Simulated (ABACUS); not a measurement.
Electronic-structure run of HgS (part 2 of 2)

HgS (P3₂21, 6 atoms in the cell); Kohn-Sham DFT of a periodic cell, PBEsol, SPMS ONCV 1.0 PBE, no spin polarisation (ABACUS 3.10.1); cutoff 897.98 eV, 6×6×2 k-mesh, fermi-dirac of 0.05 eV. The structure derives from an entry of the Crystallography Open Database.

Geometry of the input (Å; fractional positions):
```
4.1450  0.0000  0.0000
-2.0725  3.5897  0.0000
0.0000  0.0000  9.4960
Hg 0.2802  0.2802  0.0000
Hg 0.7198  0.0000  0.6667
Hg 0.0000  0.7198  0.3333
S  0.5111  0.5111  0.5000
S  0.4889  0.0000  0.1667
S  -0.0000  0.4889  0.8333
```

## Log, continued
```
----------------------------------------------------------
 E_KohnSham     -1045.1170892687     -14219.5474912287
 E_Harris       -1057.7157631901     -14390.9612438035
 E_Fermi        0.6952635358         9.4595456985
----------------------------------------------------------

 PW ALGORITHM --------------- ION=   1  ELEC=   2--------------------------------

 Density error is 0.103069105087
                          Error Threshold = 0.000486512093492
----------------------------------------------------------
     Energy           Rydberg                 eV
----------------------------------------------------------
 E_KohnSham     -1045.2333643507     -14221.1294948797
 E_Harris       -1038.5585909575     -14130.3145438729
 E_Fermi        0.7221635261         9.8255388434
----------------------------------------------------------

 PW ALGORITHM --------------- ION=   1  ELEC=   3--------------------------------

 Density error is 0.00135586071988
                          Error Threshold = 0.000132139878317
----------------------------------------------------------
     Energy           Rydberg                 eV
----------------------------------------------------------
 E_KohnSham     -1045.2553363757     -14221.4284396163
 E_Harris       -1045.5590443219     -14225.5605982125
 E_Fermi        0.7113487517         9.6783962886
----------------------------------------------------------

 PW ALGORITHM --------------- ION=   1  ELEC=   4--------------------------------

 Density error is 2.62472723672e-05
                          Error Threshold = 1.73828297421e-06
----------------------------------------------------------
     Energy           Rydberg                 eV
----------------------------------------------------------
 E_KohnSham     -1045.2555357014     -14221.4311515813
 E_Harris       -1045.2824021285     -14221.7966880744
 E_Fermi        0.7114028063         9.6791317391
----------------------------------------------------------

 PW ALGORITHM --------------- ION=   1  ELEC=   5--------------------------------

 Density error is 1.49397925024e-06
                          Error Threshold = 3.36503491888e-08
----------------------------------------------------------
     Energy           Rydberg                 eV
----------------------------------------------------------
 E_KohnSham     -1045.2555409635     -14221.4312231761
 E_Harris       -1045.2418070345     -14221.2443634854
 E_Fermi        0.7115017473         9.6804779008
----------------------------------------------------------

 PW ALGORITHM --------------- ION=   1  ELEC=   6--------------------------------

 Density error is 2.78468537019e-08
                          Error Threshold = 1.91535801312e-09
----------------------------------------------------------
     Energy           Rydberg                 eV
----------------------------------------------------------
 E_KohnSham     -1045.2555411585     -14221.4312258285
 E_Harris       -1045.2559937940     -14221.4373842515
 E_Fermi        0.7115600046         9.6812705313
----------------------------------------------------------

 PW ALGORITHM --------------- ION=   1  ELEC=   7--------------------------------

 Density error is 3.32146743214e-09
                          Error Threshold = 3.57010944896e-11
----------------------------------------------------------
     Energy           Rydberg                 eV
----------------------------------------------------------
 E_KohnSham     -1045.2555411698     -14221.4312259835
 E_KS(sigma->0) -1045.2555411655     -14221.4312259247
 E_Harris       -1045.2550416144     -14221.4244291835
 E_band         -104.4423616439      -1421.0112309332
 E_one_elec     -547.3217525235      -7446.6944736650
 E_Hartree      289.8062279150       3943.0160155310
 E_xc           -172.0698076146      -2341.1298373217
 E_Ewald        -615.6702089382      -8376.6229304104
 E_entropy(-TS) -0.0000000086        -0.0000001175
 E_descf        0.0000000000         0.0000000000
 E_exx          0.0000000000         0.0000000000
 E_Fermi        0.7115534860         9.6811818407
----------------------------------------------------------

 charge density convergence is achieved
 final etot is -14221.431226 eV
 EFERMI = 9.6811818407 eV

 STATE ENERGY(eV) AND OCCUPATIONS    NSPIN == 1
 1/4 kpoint (Cartesian) = 0.0000 0.0000 0.0000 (8621 pws)
       1       -105.363      0.0277778
       2       -105.363      0.0277778
       3       -105.363      0.0277778
       4       -53.8641      0.0277778
       5       -53.8641      0.0277778
       6       -53.8629      0.0277778
       7       -53.6437      0.0277778
       8       -53.6434      0.0277778
       9       -53.6434      0.0277778
      10       -53.6259      0.0277778
      11       -53.6259      0.0277778
      12       -53.6254      0.0277778
      13       -4.40799      0.0277778
      14       -3.42693      0.0277778
      15       -3.42693      0.0277778
      16        1.63450      0.0277778
      17        1.63450      0.0277778
      18        2.11789      0.0277778
      19        2.16204      0.0277778
      20        2.16204      0.0277778
      21        2.48726      0.0277778
      22        2.60364      0.0277778
      23        2.69318      0.0277778
      24        2.69318      0.0277778
      25        2.97461      0.0277778
      26        2.97461      0.0277778
      27        3.07735      0.0277778
      28        3.07735      0.0277778
      29        3.13517      0.0277778
      30        3.14656      0.0277778
      31        4.77567      0.0277778
      32        4.77567      0.0277778
      33        7.06658      0.0277778
      34        7.52373      0.0277778
      35        7.52600      0.0277778
      36        7.52600      0.0277778
      37        8.63546      0.0277778
      38        8.95282      0.0277778
      39        8.95282      0.0277778
      40        10.3205    7.76976e-08
      41        12.2096    3.03628e-24
      42        12.2096    3.03628e-24
      43        13.7872    6.02067e-38
      44        13.7872    6.02067e-38
      45        14.5214    2.52381e-44
      46        15.4872    1.03183e-52
      47        15.4872    1.03183e-52
      48        16.4372    5.77371e-61
      49        17.4108    2.02034e-69
      50        18.2029    2.65956e-76
      51        18.2029    2.65956e-76
      52        18.6755    2.09045e-80
      53        18.6755    2.09045e-80

 2/4 kpoint (Cartesian) = -0.040209 0.023215 0.0000 (8615 pws)
       1       -105.363       0.166667
       2       -105.363       0.166667
       3       -105.363       0.166667
       4       -53.8642       0.166667
       5       -53.8642       0.166667
       6       -53.8629       0.166667
       7       -53.6438       0.166667
       8       -53.6435       0.166667
       9       -53.6434       0.166667
      10       -53.6260       0.166667
      11       -53.6259       0.166667
      12       -53.6255       0.166667
      13       -4.27738       0.166667
      14       -3.41094       0.166667
      15       -3.37089       0.166667
      16        1.58113       0.166667
      17        1.61548       0.166667
      18        2.14869       0.166667
      19        2.23806       0.166667
      20        2.34011       0.166667
      21        2.49648       0.166667
      22        2.62940       0.166667
      23        2.72256       0.166667
      24        2.72842       0.166667
      25        2.95420       0.166667
      26        2.98458       0.166667
      27        3.03131       0.166667
      28        3.10260       0.166667
      29        3.15880       0.166667
      30        3.18787       0.166667
      31        4.80376       0.166667
      32        4.91109       0.166667
      33        6.15235       0.166667
      34        6.81329       0.166667
      35        7.46154       0.166667
      36        7.84460       0.166667
      37        8.18249       0.166667
      38        8.58229       0.166667
      39        8.83656       0.166667
      40        10.8190    2.18064e-11
      41        12.4258    2.41356e-25
      42        12.7421    4.31920e-28
      43        13.1232    2.11302e-31
      44        13.6713    3.66452e-36
      45        14.5644    6.40893e-44
      46        15.2657    5.18773e-50
      47        15.5032    4.49610e-52
      48        15.9853    2.91984e-56
      49        17.3422    4.77153e-68
      50        17.6274    1.59312e-70
      51        18.1466    4.91775e-75
      52        18.5701    1.03203e-78
      53        18.6480    2.17440e-79

 3/4 kpoint (Cartesian) = -0.080418 0.046429 0.0000 (8628 pws)
       1       -105.363       0.166667
       2       -105.363       0.166667
       3       -105.363       0.166667
       4       -53.8643       0.166667
       5       -53.8642       0.166667
       6       -53.8630       0.166667
       7       -53.6439       0.166667
       8       -53.6437       0.166667
       9       -53.6435       0.166667
      10       -53.6260       0.166667
      11       -53.6259       0.166667
      12       -53.6257       0.166667
      13       -3.98755       0.166667
      14       -3.38905       0.166667
      15       -3.25379       0.166667
      16        1.57104       0.166667
      17        1.64470       0.166667
      18        2.15172       0.166667
      19        2.32342       0.166667
      20        2.42807       0.166667
      21        2.44548       0.166667
      22        2.74034       0.166667
      23        2.79757       0.166667
      24        2.85191       0.166667
      25        2.97635       0.166667
      26        3.06685       0.166667
      27        3.15088       0.166667
      28        3.17874       0.166667
      29        3.19964       0.166667
      30        3.23051       0.166667
      31        4.68204       0.166667
      32        4.88448       0.166667
      33        5.45018       0.166667
      34        6.55635       0.166667
      35        6.62668       0.166667
      36        7.15924       0.166667
      37        7.71482       0.166667
      38        8.31975       0.166667
      39        8.53604       0.166667
      40        11.2054    9.60861e-15
      41        11.9243    5.47579e-21
      42        12.3378    1.40093e-24
      43        12.5542    1.85040e-26
      44        14.3348    6.32325e-42
      45        14.7076    3.65374e-45
      46        15.4275    2.04036e-51
      47        15.5745    1.07857e-52
      48        16.1179    2.05488e-57
      49        16.9699    8.18871e-65
      50        17.4478    5.78010e-69
      51        18.5990    5.78760e-79
      52        18.7994    1.05109e-80
      53        19.5767    1.86254e-87

 4/4 kpoint (Cartesian) = 0.12063 0.20893 0.0000 (8648 pws)
       1       -105.363      0.0833333
       2       -105.363      0.0833333
       3       -105.363      0.0833333
       4       -53.8644      0.0833333
       5       -53.8643      0.0833333
       6       -53.8630      0.0833333
       7       -53.6440      0.0833333
       8       -53.6438      0.0833333
       9       -53.6436      0.0833333
      10       -53.6261      0.0833333
      11       -53.6259      0.0833333
      12       -53.6258      0.0833333
      13       -3.82278      0.0833333
      14       -3.38395      0.0833333
      15       -3.19421      0.0833333
      16        1.60184      0.0833333
      17        1.68683      0.0833333
      18        2.12704      0.0833333
      19        2.27773      0.0833333
      20        2.38542      0.0833333
      21        2.39399      0.0833333
      22        2.74298      0.0833333
      23        2.83717      0.0833333
      24        2.94886      0.0833333
      25        3.01780      0.0833333
      26        3.12489      0.0833333
      27        3.14276      0.0833333
      28        3.20396      0.0833333
      29        3.21921      0.0833333
      30        3.72019      0.0833333
      31        4.46453      0.0833333
      32        4.70658      0.0833333
      33        5.11846      0.0833333
      34        6.24913      0.0833333
      35        6.40474      0.0833333
      36        6.91049      0.0833333
      37        7.85534      0.0833333
      38        8.22074      0.0833333
      39        8.30570      0.0833333
      40        10.6388    4.00666e-10
      41        11.8885    5.60042e-21
      42        11.9241    2.75093e-21
      43        12.2610    3.25960e-24
      44        14.4185    5.92388e-43
      45        15.1709    1.72990e-49
      46        15.6638    9.03923e-54
      47        15.8886    1.00967e-55
      48        16.0619    3.15279e-57
      49        16.8503    4.47692e-64
      50        17.9871    5.98194e-74
      51        19.0366    4.58206e-83
      52        19.8276        0.00000
      53        20.0598        0.00000

------------------------------------------------------------------------------------------
 TOTAL-FORCE (eV/Angstrom)
------------------------------------------------------------------------------------------
                       Hg1        -0.0082991937        -0.0143746252         0.0000000000
                       Hg2         0.0165983875         0.0000000000         0.0000000000
                       Hg3        -0.0082991937         0.0143746252         0.0000000000
                        S1        -0.0845761678        -0.1464902197         0.0000000000
                        S2         0.1691523355         0.0000000000         0.0000000000
                        S3        -0.0845761678         0.1464902197         0.0000000000
------------------------------------------------------------------------------------------

----------------------------------------------------------------
 TOTAL-STRESS (KBAR)
----------------------------------------------------------------
         4.8512872800         0.0000000000        -0.0000000000
         0.0000000000         4.8512872799         0.0000000000
        -0.0000000000         0.0000000000         4.0414392030
----------------------------------------------------------------
 TOTAL-PRESSURE: 4.581338 KBAR

 --------------------------------------------
 !FINAL_ETOT_IS -14221.4312259834841825 eV
 --------------------------------------------
```

## Standard output
```
ABACUS v3.10.1

               Atomic-orbital Based Ab-initio Computation at UStc

 dft_functional readin is: pbesol
 dft_functional in pseudopot file is: PBE
 Please make sure this is what you need
 dft_functional readin is: pbesol
 dft_functional in pseudopot file is: PBE
 Please make sure this is what you need

%%%%%%%%%%%%%%%%%%%%%%%%%%%%%%%%%%%%%%%%%%%%%%%%%%%%%%%%%%%%%%%%%%%%%%%%%%%%%%%%%%%%%%%%%%%%%%%%%%%%%%%%%
 Warning: the number of valence electrons in pseudopotential > 12 for Hg: [Xe] 4f14 5d10 6s2
 Pseudopotentials with additional electrons can yield (more) accurate outcomes, but may be less efficient.
 If you're confident that your chosen pseudopotential is appropriate, you can safely ignore this warning.
%%%%%%%%%%%%%%%%%%%%%%%%%%%%%%%%%%%%%%%%%%%%%%%%%%%%%%%%%%%%%%%%%%%%%%%%%%%%%%%%%%%%%%%%%%%%%%%%%%%%%%%%%

 UNIFORM GRID DIM        : 45 * 45 * 96
 UNIFORM GRID DIM(BIG)   : 45 * 45 * 96
 ---------------------------------------------------------
 Self-consistent calculations for electrons
 ---------------------------------------------------------
 SPIN    KPOINTS         PROCESSORS  THREADS
 1       14              4           4
 ---------------------------------------------------------
 Use plane wave basis
 ---------------------------------------------------------
 ELEMENT NATOM       XC
 Hg      3
 S       3
 ---------------------------------------------------------
 Initial plane wave basis and FFT box
 ---------------------------------------------------------
 -------------------------------------------
 SELF-CONSISTENT :
 -------------------------------------------
 START CHARGE      : atomic
 ITER       ETOT/eV          EDIFF/eV         DRHO
 DA1     -1.42195475e+04   0.00000000e+00   3.7948e-01
 DA2     -1.42211295e+04  -1.58200365e+00   1.0307e-01
 DA3     -1.42214284e+04  -2.98944737e-01   1.3559e-03
 DA4     -1.42214312e+04  -2.71196494e-03   2.6247e-05
 DA5     -1.42214312e+04  -7.15948511e-05   1.4940e-06
 DA6     -1.42214312e+04  -2.65235606e-06   2.7847e-08
 DA7     -1.42214312e+04  -1.55025359e-07   3.3215e-09
----------------------------------------------------------------
 TOTAL-STRESS (KBAR)
----------------------------------------------------------------
         4.8512872800         0.0000000000        -0.0000000000
         0.0000000000         4.8512872799         0.0000000000
        -0.0000000000         0.0000000000         4.0414392030
----------------------------------------------------------------
 TOTAL-PRESSURE: 4.581338 KBAR
```

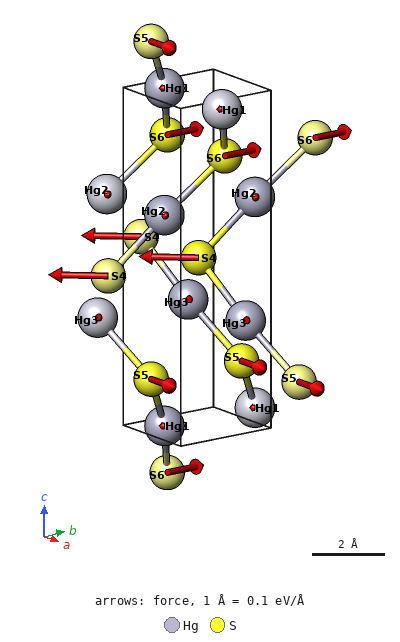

Figure 1. Forces on the atoms as red arrows (ball-and-stick view of the cell of the calculation, seen slightly off an axis; neighbours outside the cell are drawn fainter; atoms are numbered from 1 in the order of the input). The largest act on all 3 S atoms (0.17 eV/Å). The geometry is not a stationary point of this energy.
